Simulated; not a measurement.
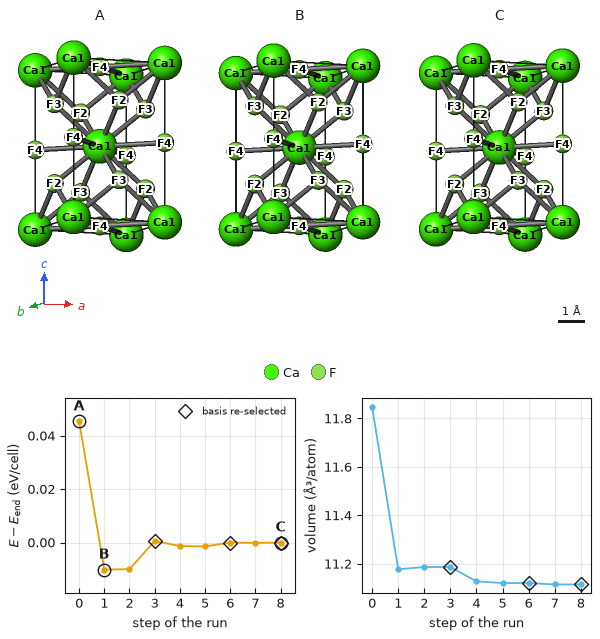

Frames of a relaxation of a crystal of CaF$_{3}$ (set up in I4/mmm), marked on the history of the run. The picture is a ball-and-stick view of the conventional cell (2 times the calculation's cell), seen from a free direction. Lengths and directions refer to the drawn axes.

Case: relaxed again under DFT PBEsol, scalar-relativistic, plane waves, PAW.

These are results of DFT PBEsol, scalar-relativistic, plane waves, PAW, not measurements.

Input file:
```yaml
crystal:
  lattice:
    - [-1.9385352861, 1.9385352861, 3.1530508043]
    - [1.9385352861, -1.9385352861, 3.1530508043]
    - [1.9385352861, 1.9385352861, -3.1530508043]
  atoms:
    - { symbol: Ca, position: [0.0, 0.0, 0.0] }
    - { symbol: F, position: [0.75, 0.25, 0.5], spin: 0.25 }
    - { symbol: F, position: [0.25, 0.75, 0.5], spin: 0.25 }
    - { symbol: F, position: [0.5, 0.5, 0.0], spin: 0.61 }
basis:
  ecutwfc: 420
kpoints:
  mp_grid: { grid: [16, 16, 16] }
hamiltonian:
  xc: pbesol
scf:
  occupations: { method: gaussian, width: 0.1 }
output:
  forces: true
  stress: true
  eigenvalues: true
  populations: true
magnetization:
  spin_polarized: true
relax:
  adjacent_minimum: "off"
  f_tol: 0.005
  max_steps: 50
  cell: { stress_tol: 0.05 }
```

Run as
```bash
dft run input.yaml --threads 1 --pin off --max-ram 2560MiB --backend cpu --events-out ev --progress --plain --runs-dir out
```

### What happens along the run?

No atom moves by more than 0.005 Å relative to the cell. The volume changes by −6.2 %, with a = b 3.877 → 3.788 Å (−2.3 %), c 6.306 → 6.197 Å (−1.7 %). Near-neighbour distances that change, for instance: Ca1–F4 2.742 → 2.678 Å, Ca1–F2 2.499 → 2.447 Å. The space group stays I4/mmm (No. 139). Over 5 accepted moves (8 points after the start) the energy falls by 45.4 meV per cell of the calculation. All forces vanish by symmetry, so only the cell relaxes. Pressure: −4.67 GPa at the start and 0.00 GPa at the end. The SCF was repeated 3 times at an unchanged geometry on a basis and grid sized afresh for the cell, which shifted the energy by 10.5 meV per cell of the calculation at most. Cost: 10 min on 1 thread of Intel(R) Xeon(R) Processor @ 2.50GHz (Skylake/Cascade Lake), with other jobs on the host, peak memory 0.77 GiB. Energy changes below include the shifts from bases selected anew. From step 0 to 1: volume −5.7 %, energy −55.5 meV per cell of the calculation. From step 1 to 8: volume −0.6 %, energy +10.2 meV per cell of the calculation.

```tsv
step	E − E(0), meV/atom	pressure, GPa	volume, Å³/atom	note
0	0.00	-4.67	11.849	
1	-13.88	0.08	11.177	
2	-13.83	-0.01	11.187	
3	-11.20	-0.53	11.187	same geometry, new basis
4	-11.66	-0.06	11.128	
5	-11.71	0.00	11.121	
6	-11.34	-0.04	11.121	same geometry, new basis
7	-11.38	0.00	11.115	
8	-11.34	0.00	11.115	same geometry, new basis
```
